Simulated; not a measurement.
# Fermi surface of VIr3 (space group Pm-3m, No. 221)

```
CELL_PARAMETERS angstrom
3.81200 0.00000 0.00000
0.00000 3.81200 0.00000
0.00000 0.00000 3.81200
ATOMIC_POSITIONS crystal
V 0.00000 0.00000 0.00000
Ir 0.00000 0.50000 0.50000
Ir 0.50000 0.00000 0.50000
Ir 0.50000 0.50000 0.00000
```

Level of theory: DFT PBE, spin-orbit coupling, plane waves, PAW; levels and slopes on a dense k mesh at the converged density. Non-magnetic. With an inversion centre and no moment every band is doubly degenerate; a pair is shown and named once. Mesh 26×26×26, interpolated with the band slopes. The geometry was not relaxed (residual pressure 6 GPa).

## 1. The sheets

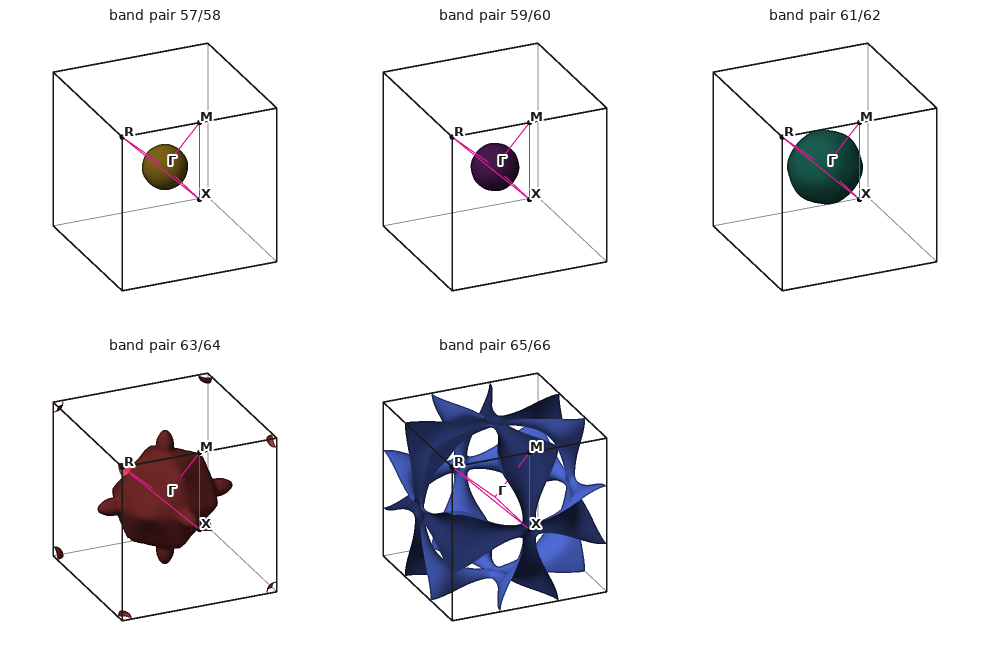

Fermi surface of this crystal. Each panel holds one band. The brighter face of a sheet looks towards empty states.

Question: Describe the Fermi surface sheet by sheet.

Answer: Five doubly degenerate bands cross the Fermi level; this is a three-dimensional metal.

Band pair 57/58: one hole pocket centred at Γ (1.1 % of the zone).
Band pair 59/60: one hole pocket centred at Γ (1.2 % of the zone).
Band pair 61/62: one hole pocket centred at Γ (4.5 % of the zone).
Band pair 63/64: one hole pocket centred at Γ (11 % of the zone) and one hole pocket centred at R (0.10 % of the zone).
Band pair 65/66: an open electron network that joins neighbouring zones in all directions (18 % of the zone).
A pocket cut by a face of the zone is counted once with the part on the opposite face.
The shape of the surface of band pair 65/66 changes its kind within 0.03 eV of this level, so small parts may appear, vanish, join or separate.

Question: What does the calculation give for N(E_F) and the Drude plasma frequency?

Answer: The density of states at the Fermi level is 2.1 states/eV per primitive cell. The intraband plasma frequency is 4.9 eV in all directions.

## 2. Quantum oscillations

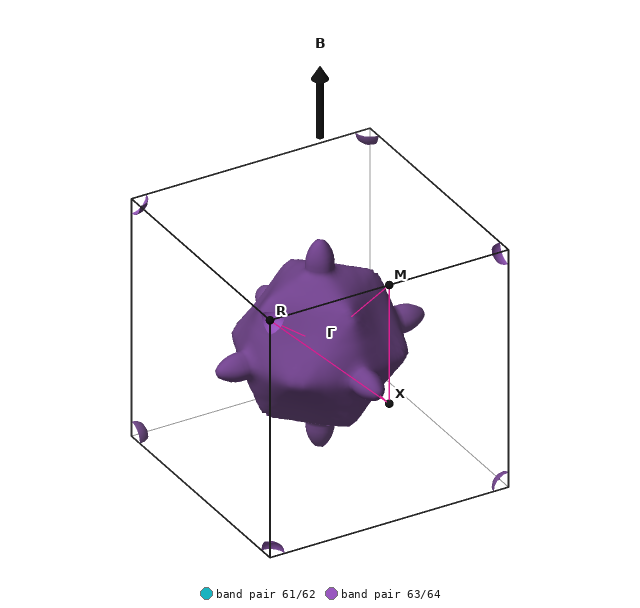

Bands of this crystal with a closed pocket at the Fermi level (other bands may have more); the arrow B points along ⟨100⟩. Each colour is one band. The brighter face of a sheet looks towards empty states. Conventional cell: a = 3.81 Å, b = 3.81 Å, c = 3.81 Å, α = 90.00°, β = 90.00°, γ = 90.00°.

Question: Estimate the largest cross-section normal to ⟨100⟩, and the quantum-oscillation frequency for a field along ⟨100⟩, of the pocket of band pair 61/62 at Γ and the pocket of band pair 63/64 at Γ.

Answer: The hole pocket of band pair 61/62 at Γ: about 0.42 Å⁻², so F = ħA/2πe ≈ 4.4 kT; it holds 0.089 holes per cell. The hole pocket of band pair 63/64 at Γ: about 0.88 Å⁻², so F = ħA/2πe ≈ 9.2 kT; it holds 0.22 holes per cell.

## 3. Nesting

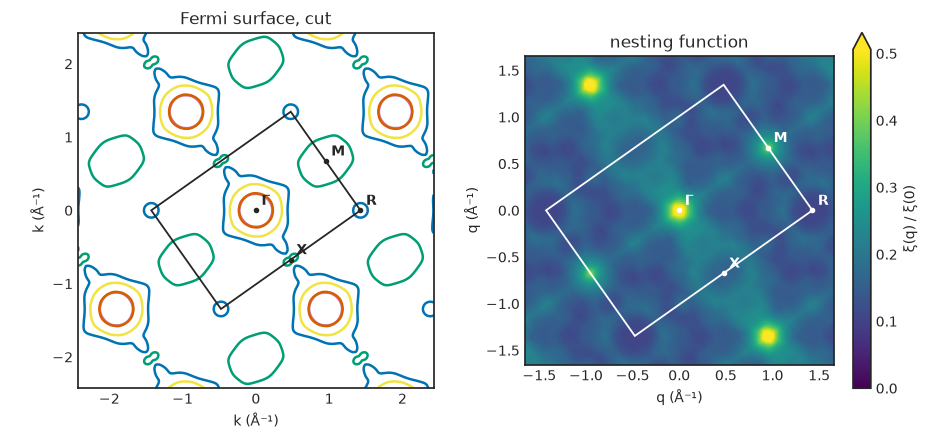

This crystal: a cut of the Fermi surface and the nesting function ξ(q) = Σ δ(ε_k) δ(ε_k+q) over all sheets (each δ a Gaussian as wide as the level changes between mesh points, at least 0.03 eV; heights depend on it), both in the plane through Γ, R and M.

Question: Where is the strongest nesting away from q = 0?

Answer: The highest maximum lies at M, at q = (−0.50, −0.50, 0.00) in units of the primitive reciprocal vectors. It reaches 0.46 of the value at q = 0, against a mean of 0.17. A peak of ξ alone doesn't prove an instability there.

## 4. Cuts and bands

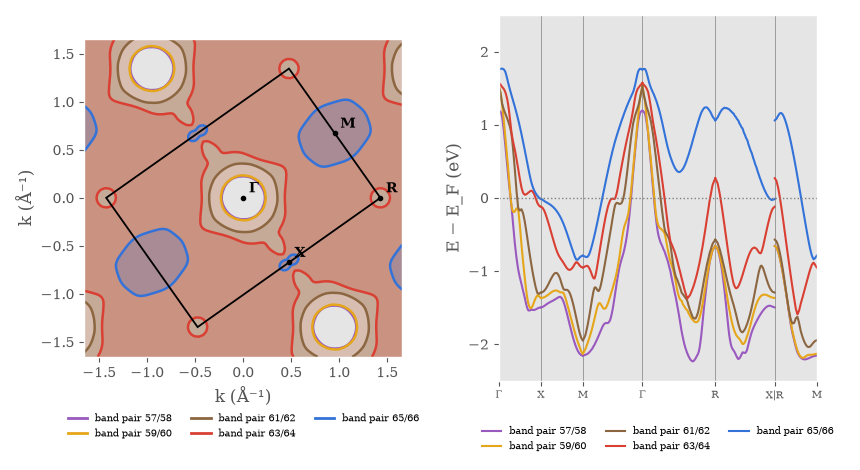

This crystal: cut through the Fermi surface in the plane through Γ, R and M, filled states shaded, and the bands that cross the Fermi level.

Question: Give each band's level at the labelled points, in eV from the Fermi level.

Answer:
```json
{"band": "band pair 57/58", "Γ": "+1.19", "R": "−0.66", "M": "−2.16", "X": "−1.50"}
{"band": "band pair 59/60", "Γ": "+1.53", "R": "−0.66", "M": "−2.13", "X": "−1.37"}
{"band": "band pair 61/62", "Γ": "+1.53", "R": "−0.57", "M": "−1.95", "X": "−1.29"}
{"band": "band pair 63/64", "Γ": "+1.57", "R": "+0.27", "M": "−0.95", "X": "−0.12"}
{"band": "band pair 65/66", "Γ": "+1.75", "R": "+1.06", "M": "−0.79", "X": "−0.01"}
```

Negative values are filled states.

## 5. Weight on the atoms

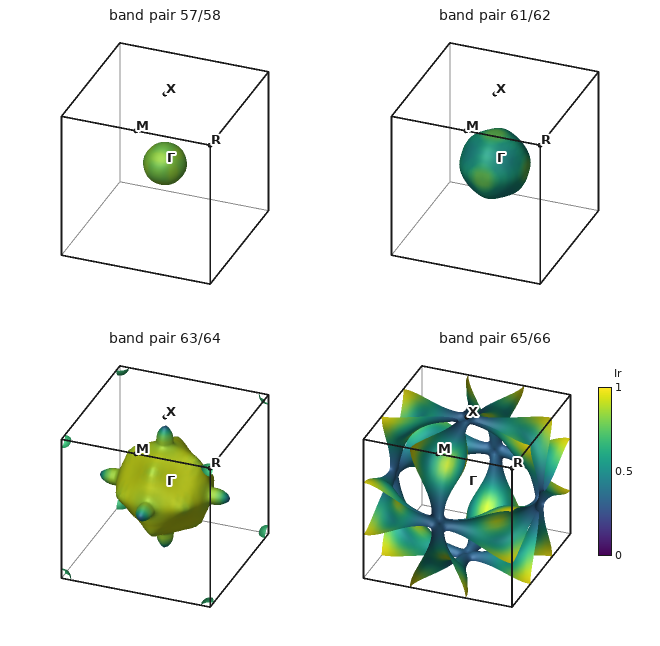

Fermi surface of this crystal (the four sheets of greatest area among five bands), coloured by the weight of the states on Ir (Voronoi cells).

Question: On which elements do the states at the Fermi level lie?

Answer: Band pair 57/58: Ir (82 %) and V (18 %). Band pair 61/62: Ir (60 %) and V (40 %). Band pair 63/64: Ir (87 %) and V (13 %). Band pair 65/66: Ir (55 %) and V (45 %).

Necks and pockets thinner than about two mesh steps aren't resolved, so separate pockets may in truth be joined.

Cost: 8.7 min on 1 thread of Intel(R) Xeon(R) Platinum 8259CL CPU @ 2.50GHz (Skylake/Cascade Lake), on a shared host, peak memory 2 GiB.
